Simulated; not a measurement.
Geometry relaxation of ThSiO₄ (part 1 of 3)

- system: ThSiO₄ (P2₁/c, 24 atoms in the cell)
- method: DFT PBE, scalar-relativistic, plane waves, PAW, no spin polarisation

The structure derives from an entry of the Crystallography Open Database. It belongs to a series of runs on one base structure; here: volume × 1.040. Figures and captions count atoms from 1; the log counts them from 0 in places.

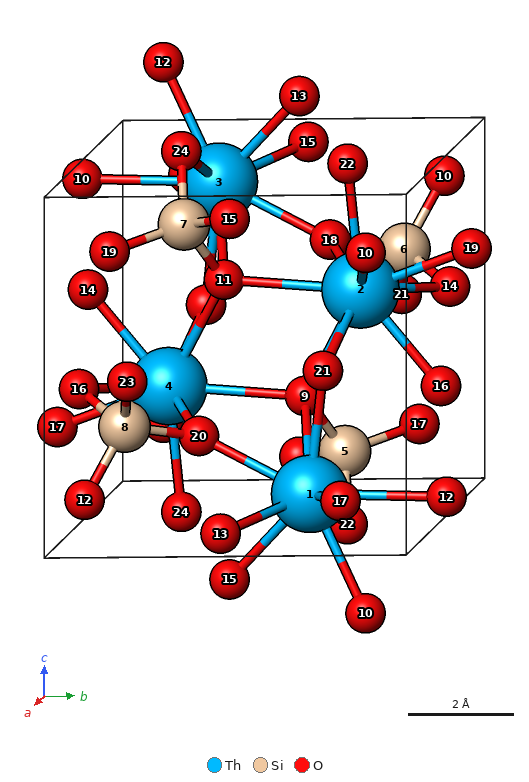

Figure 1. The starting structure (ball-and-stick view of the reduced cell, seen slightly off an axis; bonded neighbours outside the cell are drawn too; atoms are numbered from 1 in the order of the input).

**Input file**
```yaml
crystal:
  lattice:
    - [6.6276842647, 0.0, 0.0290392378]
    - [0.0, 7.1139587684, 0.0]
    - [-4.8171058637, 0.0, 6.6873847861]
  atoms:
    - { symbol: Th, position: [0.8088775507, 0.1516803079, 0.7141526488] }
    - { symbol: Th, position: [0.1911224493, 0.6516803079, 0.7858473512] }
    - { symbol: Th, position: [0.1911224493, 0.8483196921, 0.2858473512] }
    - { symbol: Th, position: [0.8088775507, 0.3483196921, 0.2141526488] }
    - { symbol: Si, position: [0.3079715447, 0.1603623987, 0.6984875841] }
    - { symbol: Si, position: [0.6920284553, 0.6603623987, 0.8015124159] }
    - { symbol: Si, position: [0.6920284553, 0.8396376013, 0.3015124159] }
    - { symbol: Si, position: [0.3079715447, 0.3396376013, 0.1984875841] }
    - { symbol: O, position: [0.1092135796, 0.3384889497, 0.6127040345] }
    - { symbol: O, position: [0.8907864204, 0.8384889497, 0.8872959655] }
    - { symbol: O, position: [0.8907864204, 0.6615110503, 0.3872959655] }
    - { symbol: O, position: [0.1092135796, 0.1615110503, 0.1127040345] }
    - { symbol: O, position: [0.3505079872, 0.1007252646, 0.5257606838] }
    - { symbol: O, position: [0.6494920128, 0.6007252646, 0.9742393162] }
    - { symbol: O, position: [0.6494920128, 0.8992747354, 0.4742393162] }
    - { symbol: O, position: [0.3505079872, 0.3992747354, 0.0257606838] }
    - { symbol: O, position: [0.5985452996, 0.2111243892, 0.8804058591] }
    - { symbol: O, position: [0.4014547004, 0.7111243892, 0.6195941409] }
    - { symbol: O, position: [0.4014547004, 0.7888756108, 0.1195941409] }
    - { symbol: O, position: [0.5985452996, 0.2888756108, 0.3804058591] }
    - { symbol: O, position: [0.8292729814, 0.4967408505, 0.7539799958] }
    - { symbol: O, position: [0.1707270186, 0.9967408505, 0.7460200042] }
    - { symbol: O, position: [0.1707270186, 0.5032591495, 0.2460200042] }
    - { symbol: O, position: [0.8292729814, 0.0032591495, 0.2539799958] }
basis:
  ecutwfc: 420
  ecutrho_ratio: 4
kpoints:
  mp_grid: { grid: [4, 4, 4] }
hamiltonian:
  xc: pbe
scf:
  occupations: { method: gaussian, width: 0.05 }
output:
  forces: true
  stress: true
  eigenvalues: true
  write_density: true
  write_potential: true
  elf: true
  volumetric_format: npy
relax:
  f_tol: 0.01
  max_steps: 40
  cell: { stress_tol: 0.1, fix: [volume] }
```

Machine: 8 threads of Arm Neoverse N1, 60 GiB of memory available, shared host.

Run as:
```bash
dft run input.yaml --threads 8 --pin off --max-ram 14336MiB --backend cpu --events-out ev --progress --plain --runs-dir out
```

**Output**
```
Engine: dft, aarch64-unknown-linux-gnu
Pseudopotentials: kind: paw
Pseudopotential: Th, paw, valence charge 12, recommended cutoff 420 eV (normal), Th.paw
Pseudopotential: Si, paw, valence charge 4, recommended cutoff 420 eV (normal), Si.paw
Pseudopotential: O, paw, valence charge 6, recommended cutoff 420 eV (normal), O.paw
Functional definition: PBE
  parameter kappa = 0.804
  parameter beta = 0.06672455060314922
  exchange = pbe_x(kappa = kappa, mu = beta*pi^2/3)
  correlation = pbe_c(beta = beta)
Crystal: 24 atoms, lattice volume = 316.299 Å³
Basis set: ecut = 420 eV, 6149 PW (Γ), exchange–correlation on 90×96×120 points (8 copies of the dense FFT grid, shifted against one another)
Bands: 104, of which v1, the nominal top of the filled ones, is band 80 counted from 1 (79 counted from 0)
Symmetry: 4 space group operations
Space group: P21/c (ITA 14), of the structure as read, at distance tolerance 6.8e-5 Å
k-points: 30 of 64
Non-local potential: Th, projectors of the file, l = 0: 3, l = 1: 2, l = 2: 2, l = 3: 3
Non-local potential: Si, projectors of the file, l = 0: 2, l = 1: 2, l = 2: 2
Non-local potential: O, projectors of the file, l = 0: 2, l = 1: 2, l = 2: 1
PAW form: soft (Blöchl's): semilocal exchange-correlation on the pseudo side does not see the compensation charge
PAW one-centre angular grid: Th, 590 points (default); XC on 64 Gauss nodes
PAW one-centre angular grid: Si, 110 points (default); XC on 64 Gauss nodes
PAW one-centre angular grid: O, 110 points (default); XC on 64 Gauss nodes
Initial density: superposition of atomic densities (neutral atoms: chi_scale 0, normalization atom), corrected by the library's trained network
Initial wavefunctions: pseudopotential atomic-orbital guess
Functional: x = pbe(κ = 0.804, μ = 0.2195149727645171), c = pbe(β = 0.06672455060314922)
SCF iter   1: F=—  HF=-64596.556838 eV  |F-HF|=—  |Δ(HF+E_count)|=         —  Δρ=3.28e-3  dr2=1.44e-2  ethr=1.77e-3  ⟨swp⟩=5.2  Hψ=11672  notcnv=0
preconditioner: auto → Resta (q_TF=auto, 2.435 Å⁻¹)  ε∞=5.3  [insulator: Δε(μ)=4.511 eV  Ē_g=12.403 eV  σ=0.050 eV  W_gap=1.00  n_scr=74 (ndim 8)  ℏωp=25.7 eV  f_vac=0.026  D(μ)=0.00/eV (n_scr^D=0)  ε∞_Penn≈5.3]
SCF iter   2: F=—  HF=-64596.568432 eV  |F-HF|=—  |Δ(HF+E_count)|=   1.16e-2  Δρ=1.88e-3  dr2=4.55e-3  ethr=9.02e-6  ⟨swp⟩=2.3  Hψ=6402  notcnv=0  defer=317
SCF iter   3: F=—  HF=-64596.574526 eV  |F-HF|=—  |Δ(HF+E_count)|=   6.09e-3  Δρ=8.67e-4  dr2=1.77e-3  ethr=2.84e-6  ⟨swp⟩=2.0  Hψ=5070  notcnv=0  defer=317
SCF iter   4: F=—  HF=-64596.574528 eV  |F-HF|=—  |Δ(HF+E_count)|=   1.41e-6  Δρ=1.62e-4  dr2=8.67e-5  ethr=1.10e-6  ⟨swp⟩=2.0  Hψ=4348  notcnv=0  defer=317
SCF iter   5: F=—  HF=-64596.574517 eV  |F-HF|=—  |Δ(HF+E_count)|=   1.09e-5  Δρ=4.84e-5  dr2=9.62e-6  ethr=5.42e-8  ⟨swp⟩=2.6  Hψ=4655  notcnv=0  defer=317
SCF iter   6: F=—  HF=-64596.574522 eV  |F-HF|=—  |Δ(HF+E_count)|=   5.37e-6  Δρ=3.07e-5  dr2=2.64e-6  ethr=6.01e-9  ⟨swp⟩=2.2  Hψ=4502  notcnv=0  defer=317
SCF iter   7: F=—  HF=-64596.574523 eV  |F-HF|=—  |Δ(HF+E_count)|=   2.40e-7  Δρ=2.04e-5  dr2=1.02e-6  ethr=1.65e-9  ⟨swp⟩=2.0  Hψ=5082  notcnv=0  defer=318
SCF iter   8: F=-64596.574522 eV  HF=-64596.574522 eV  |F-HF|=1.82e-8  |Δ(HF+E_count)|=   1.10e-7  Δρ=4.57e-6  dr2=7.03e-8  ethr=6.25e-11  ⟨swp⟩=14.7  Hψ=24687  notcnv=0
SCF 1 converged in 8 iterations: F = -64596.574522 eV  dr2 = 7.03e-8
  greatest PAW one-centre occupation: 0.979 electrons in one spin orbital (limit 2), on the Th atom at site 3 (counted from 0), in its partial waves of l = 0
relax step   1: F+E_penalty+E_count = -64596.57452243 eV  Δ(F+E_penalty+E_count) = +0.000e0 eV  max|allowed force component| = 1.768e-1 eV/Å  Δτ_max = 0.0000 Å  P = -6.254 GPa  Ω = 316.299 Å³  fix = [volume]  reactions: volume -6.254 GPa  (8 SCF iters, dr2 threshold 1.00e-7 eV, accepted)
Basis set: ecut = 420 eV, 6151 PW (Γ), exchange–correlation on 90×96×120 points (8 copies of the dense FFT grid, shifted against one another)
Initial density: handed on by an earlier stage of this run
Initial wavefunctions: those handed on with the density
iter 1 solved again at ethr=9.24e-6 eV; its pass at ethr=3.10e-3 eV (dr2=1.48e-2 eV) is discarded
SCF iter   1: F=—  HF=-64596.587751 eV  |F-HF|=—  |Δ(HF+E_count)|=         —  Δρ=2.52e-3  dr2=1.51e-2  ethr=9.24e-6  ⟨swp⟩=2.2  Hψ=14185  notcnv=0
preconditioner: auto → Resta (q_TF=auto, 2.435 Å⁻¹)  ε∞=5.3  [insulator: Δε(μ)=4.495 eV  Ē_g=12.398 eV  σ=0.050 eV  W_gap=1.00  n_scr=74 (ndim 8)  ℏωp=25.7 eV  f_vac=0.026  D(μ)=0.00/eV (n_scr^D=0)  ε∞_Penn≈5.3]
SCF iter   2: F=—  HF=-64596.585357 eV  |F-HF|=—  |Δ(HF+E_count)|=   2.39e-3  Δρ=1.31e-3  dr2=4.19e-3  ethr=9.24e-6  ⟨swp⟩=2.4  Hψ=4882  notcnv=0
SCF iter   3: F=—  HF=-64596.584771 eV  |F-HF|=—  |Δ(HF+E_count)|=   5.86e-4  Δρ=6.14e-4  dr2=1.00e-3  ethr=2.62e-6  ⟨swp⟩=2.0  Hψ=4953  notcnv=0
SCF iter   4: F=—  HF=-64596.584543 eV  |F-HF|=—  |Δ(HF+E_count)|=   2.28e-4  Δρ=1.05e-4  dr2=3.45e-5  ethr=6.28e-7  ⟨swp⟩=2.0  Hψ=4870  notcnv=0
SCF iter   5: F=—  HF=-64596.584560 eV  |F-HF|=—  |Δ(HF+E_count)|=   1.72e-5  Δρ=4.84e-5  dr2=6.03e-6  ethr=2.16e-8  ⟨swp⟩=2.3  Hψ=4936  notcnv=0
SCF iter   6: F=-64596.584560 eV  HF=-64596.584560 eV  |F-HF|=3.28e-7  |Δ(HF+E_count)|=   2.69e-8  Δρ=1.50e-5  dr2=7.60e-7  ethr=1.22e-9  ⟨swp⟩=14.5  Hψ=29744  notcnv=0
SCF 2 converged in 6 iterations: F = -64596.584560 eV  dr2 = 7.60e-7
relax step   2: F+E_penalty+E_count = -64596.58456032 eV  Δ(F+E_penalty+E_count) = -1.004e-2 eV  max|allowed force component| = 1.251e-1 eV/Å  Δτ_max = 0.0226 Å  P = -5.535 GPa  Ω = 316.299 Å³  energy of the carried Pulay correction = +3.763e-16 eV  fix = [volume]  reactions: volume -5.535 GPa  (6 SCF iters, dr2 threshold 1.95e-6 eV, accepted)
iter 1 solved again at ethr=1.43e-6 eV; its pass at ethr=3.10e-3 eV (dr2=2.28e-3 eV) is discarded
SCF iter   1: F=—  HF=-64596.592409 eV  |F-HF|=—  |Δ(HF+E_count)|=         —  Δρ=1.16e-3  dr2=2.47e-3  ethr=1.43e-6  ⟨swp⟩=3.0  Hψ=15456  notcnv=0
preconditioner: auto → Resta (q_TF=auto, 2.435 Å⁻¹)  ε∞=5.3  [insulator: Δε(μ)=4.490 eV  Ē_g=12.398 eV  σ=0.050 eV  W_gap=1.00  n_scr=74 (ndim 8)  ℏωp=25.7 eV  f_vac=0.026  D(μ)=0.00/eV (n_scr^D=0)  ε∞_Penn≈5.3]
SCF iter   2: F=—  HF=-64596.592144 eV  |F-HF|=—  |Δ(HF+E_count)|=   2.65e-4  Δρ=6.18e-4  dr2=6.80e-4  ethr=1.43e-6  ⟨swp⟩=2.5  Hψ=4759  notcnv=0
SCF iter   3: F=—  HF=-64596.592051 eV  |F-HF|=—  |Δ(HF+E_count)|=   9.34e-5  Δρ=2.62e-4  dr2=1.68e-4  ethr=4.25e-7  ⟨swp⟩=2.0  Hψ=4625  notcnv=0
SCF iter   4: F=—  HF=-64596.592024 eV  |F-HF|=—  |Δ(HF+E_count)|=   2.68e-5  Δρ=4.22e-5  dr2=7.79e-6  ethr=1.05e-7  ⟨swp⟩=2.0  Hψ=4855  notcnv=0
SCF iter   5: F=—  HF=-64596.592027 eV  |F-HF|=—  |Δ(HF+E_count)|=   2.77e-6  Δρ=2.07e-5  dr2=1.14e-6  ethr=4.87e-9  ⟨swp⟩=2.0  Hψ=4761  notcnv=0
SCF iter   6: F=-64596.592027 eV  HF=-64596.592027 eV  |F-HF|=8.03e-8  |Δ(HF+E_count)|=   1.25e-7  Δρ=9.28e-6  dr2=2.77e-7  ethr=6.11e-10  ⟨swp⟩=11.8  Hψ=24001  notcnv=0
SCF 3 converged in 6 iterations: F = -64596.592027 eV  dr2 = 2.77e-7
relax step   3: F+E_penalty+E_count = -64596.59202671 eV  Δ(F+E_penalty+E_count) = -7.466e-3 eV  max|allowed force component| = 4.652e-2 eV/Å  Δτ_max = 0.0131 Å  P = -5.399 GPa  Ω = 316.299 Å³  energy of the carried Pulay correction = +3.763e-16 eV  fix = [volume]  reactions: volume -5.399 GPa  (6 SCF iters, dr2 threshold 9.78e-7 eV, accepted)
Basis set: ecut = 420 eV, 6145 PW (Γ), exchange–correlation on 90×96×120 points (8 copies of the dense FFT grid, shifted against one another)
iter 1 solved again at ethr=2.55e-6 eV; its pass at ethr=3.10e-3 eV (dr2=4.08e-3 eV) is discarded
SCF iter   1: F=—  HF=-64596.594074 eV  |F-HF|=—  |Δ(HF+E_count)|=         —  Δρ=1.25e-3  dr2=4.48e-3  ethr=2.55e-6  ⟨swp⟩=2.1  Hψ=14216  notcnv=0
preconditioner: auto → Resta (q_TF=auto, 2.435 Å⁻¹)  ε∞=5.3  [insulator: Δε(μ)=4.466 eV  Ē_g=12.393 eV  σ=0.050 eV  W_gap=1.00  n_scr=74 (ndim 8)  ℏωp=25.7 eV  f_vac=0.026  D(μ)=0.00/eV (n_scr^D=0)  ε∞_Penn≈5.3]
SCF iter   2: F=—  HF=-64596.593308 eV  |F-HF|=—  |Δ(HF+E_count)|=   7.66e-4  Δρ=7.14e-4  dr2=1.56e-3  ethr=2.55e-6  ⟨swp⟩=1.4  Hψ=3699  notcnv=0
SCF iter   3: F=—  HF=-64596.592990 eV  |F-HF|=—  |Δ(HF+E_count)|=   3.18e-4  Δρ=2.98e-4  dr2=2.28e-4  ethr=9.73e-7  ⟨swp⟩=2.1  Hψ=4689  notcnv=0
SCF iter   4: F=—  HF=-64596.592936 eV  |F-HF|=—  |Δ(HF+E_count)|=   5.33e-5  Δρ=6.30e-5  dr2=8.70e-6  ethr=1.42e-7  ⟨swp⟩=2.0  Hψ=5096  notcnv=0
SCF iter   5: F=—  HF=-64596.592888 eV  |F-HF|=—  |Δ(HF+E_count)|=   4.85e-5  Δρ=1.59e-5  dr2=7.52e-7  ethr=5.43e-9  ⟨swp⟩=2.0  Hψ=5086  notcnv=0
SCF iter   6: F=—  HF=-64596.592888 eV  |F-HF|=—  |Δ(HF+E_count)|=   2.89e-7  Δρ=1.09e-5  dr2=3.19e-7  ethr=8.45e-11  ⟨swp⟩=12.6  Hψ=24659  notcnv=0
SCF iter   7: F=-64596.592888 eV  HF=-64596.592888 eV  |F-HF|=2.56e-8  |Δ(HF+E_count)|=  5.75e-10  Δρ=2.06e-6  dr2=1.68e-8  ethr=8.45e-11  ⟨swp⟩=7.0  Hψ=21479  notcnv=0
SCF 4 converged in 7 iterations: F = -64596.592888 eV  dr2 = 1.68e-8
  greatest PAW one-centre occupation: 0.979 electrons in one spin orbital (limit 2), on the Th atom at site 2 (counted from 0), in its partial waves of l = 0
relax step   4: F+E_penalty+E_count = -64596.59288818 eV  Δ(F+E_penalty+E_count) = -8.615e-4 eV  max|allowed force component| = 2.413e-2 eV/Å  Δτ_max = 0.0194 Å  P = -5.222 GPa  Ω = 316.299 Å³  energy of the carried Pulay correction = -1.882e-16 eV  fix = [volume]  reactions: volume -5.222 GPa  (7 SCF iters, dr2 threshold 1.35e-7 eV, accepted)
iter 1 solved again at ethr=5.69e-7 eV; its pass at ethr=3.10e-3 eV (dr2=9.10e-4 eV) is discarded
SCF iter   1: F=—  HF=-64596.594082 eV  |F-HF|=—  |Δ(HF+E_count)|=         —  Δρ=6.03e-4  dr2=9.96e-4  ethr=5.69e-7  ⟨swp⟩=3.6  Hψ=16255  notcnv=0
preconditioner: auto → Resta (q_TF=auto, 2.435 Å⁻¹)  ε∞=5.3  [insulator: Δε(μ)=4.471 eV  Ē_g=12.390 eV  σ=0.050 eV  W_gap=1.00  n_scr=74 (ndim 8)  ℏωp=25.7 eV  f_vac=0.026  D(μ)=0.00/eV (n_scr^D=0)  ε∞_Penn≈5.3]
SCF iter   2: F=—  HF=-64596.593927 eV  |F-HF|=—  |Δ(HF+E_count)|=   1.55e-4  Δρ=3.43e-4  dr2=3.40e-4  ethr=5.69e-7  ⟨swp⟩=1.2  Hψ=3408  notcnv=0
SCF iter   3: F=—  HF=-64596.593854 eV  |F-HF|=—  |Δ(HF+E_count)|=   7.33e-5  Δρ=1.21e-4  dr2=3.64e-5  ethr=2.13e-7  ⟨swp⟩=2.1  Hψ=4608  notcnv=0
SCF iter   4: F=—  HF=-64596.593751 eV  |F-HF|=—  |Δ(HF+E_count)|=   1.03e-4  Δρ=3.00e-5  dr2=2.13e-6  ethr=2.28e-8  ⟨swp⟩=2.1  Hψ=5024  notcnv=0
SCF iter   5: F=—  HF=-64596.593793 eV  |F-HF|=—  |Δ(HF+E_count)|=   4.21e-5  Δρ=6.42e-6  dr2=1.51e-7  ethr=1.33e-9  ⟨swp⟩=2.0  Hψ=4560  notcnv=0
SCF iter   6: F=—  HF=-64596.593793 eV  |F-HF|=—  |Δ(HF+E_count)|=   9.69e-8  Δρ=5.16e-6  dr2=6.65e-8  ethr=2.27e-11  ⟨swp⟩=10.8  Hψ=21552  notcnv=0
SCF iter   7: F=-64596.593793 eV  HF=-64596.593793 eV  |F-HF|=3.72e-9  |Δ(HF+E_count)|=   4.63e-9  Δρ=1.15e-6  dr2=4.32e-9  ethr=2.27e-11  ⟨swp⟩=9.0  Hψ=19819  notcnv=0
SCF 5 converged in 7 iterations: F = -64596.593793 eV  dr2 = 4.32e-9
relax step   5: F+E_penalty+E_count = -64596.59379323 eV  Δ(F+E_penalty+E_count) = -9.051e-4 eV  max|allowed force component| = 8.729e-3 eV/Å  Δτ_max = 0.0074 Å  P = -5.239 GPa  Ω = 316.299 Å³  energy of the carried Pulay correction = +3.763e-16 eV  fix = [volume]  reactions: volume -5.239 GPa  (7 SCF iters, dr2 threshold 3.64e-8 eV, accepted)
Initial wavefunctions: pseudopotential atomic-orbital guess (no wavefunctions were taken with the density)
iter 1 solved again at ethr=2.61e-7 eV; its pass at ethr=3.10e-3 eV (dr2=4.18e-4 eV) is discarded
SCF iter   1: F=—  HF=-64596.593975 eV  |F-HF|=—  |Δ(HF+E_count)|=         —  Δρ=5.99e-5  dr2=5.40e-7  ethr=2.61e-7  ⟨swp⟩=4.9  Hψ=22771  notcnv=0
preconditioner: auto → Resta (q_TF=auto, 2.435 Å⁻¹)  ε∞=5.3  [insulator: Δε(μ)=4.469 eV  Ē_g=12.388 eV  σ=0.050 eV  W_gap=1.00  n_scr=74 (ndim 8)  ℏωp=25.7 eV  f_vac=0.026  D(μ)=0.00/eV (n_scr^D=0)  ε∞_Penn≈5.3]
SCF iter   2: F=—  HF=-64596.594028 eV  |F-HF|=—  |Δ(HF+E_count)|=   5.28e-5  Δρ=3.05e-5  dr2=1.42e-7  ethr=3.37e-10  ⟨swp⟩=3.0  Hψ=6721  notcnv=0
SCF iter   3: F=—  HF=-64596.594063 eV  |F-HF|=—  |Δ(HF+E_count)|=   3.48e-5  Δρ=2.98e-6  dr2=1.51e-8  ethr=8.89e-11  ⟨swp⟩=2.0  Hψ=5400  notcnv=0
SCF iter   4: F=—  HF=-64596.594063 eV  |F-HF|=—  |Δ(HF+E_count)|=   9.32e-8  Δρ=7.18e-7  dr2=1.07e-9  ethr=9.42e-12  ⟨swp⟩=2.0  Hψ=4964  notcnv=0
SCF iter   5: F=-64596.594063 eV  HF=-64596.594063 eV  |F-HF|=8.15e-10  |Δ(HF+E_count)|=  1.02e-10  Δρ=3.96e-7  dr2=3.54e-10  ethr=1.00e-12  ⟨swp⟩=7.0  Hψ=16512  notcnv=0
SCF 6 converged in 5 iterations: F = -64596.594063 eV  dr2 = 3.54e-10
relax step   6: F+E_penalty+E_count = -64596.59406305 eV  Δ(F+E_penalty+E_count) = -2.698e-4 eV  max|allowed force component| = 8.818e-3 eV/Å  Δτ_max = 0.0000 Å  P = -5.239 GPa  Ω = 316.299 Å³  fix = [volume]  reactions: volume -5.239 GPa  stress off target by 3.85e-2 GPa on what of the cell is left free  SCF on the basis re-selected at this cell (its energy is not comparable with the rows above)  (5 SCF iters)
```

Time and hardware: the PBE fixed-volume relaxation behind this (24 atoms in its input) needed 2.6 min (wall time) on 8 threads of Arm Neoverse N1. The machine was shared, and the program was a development build.
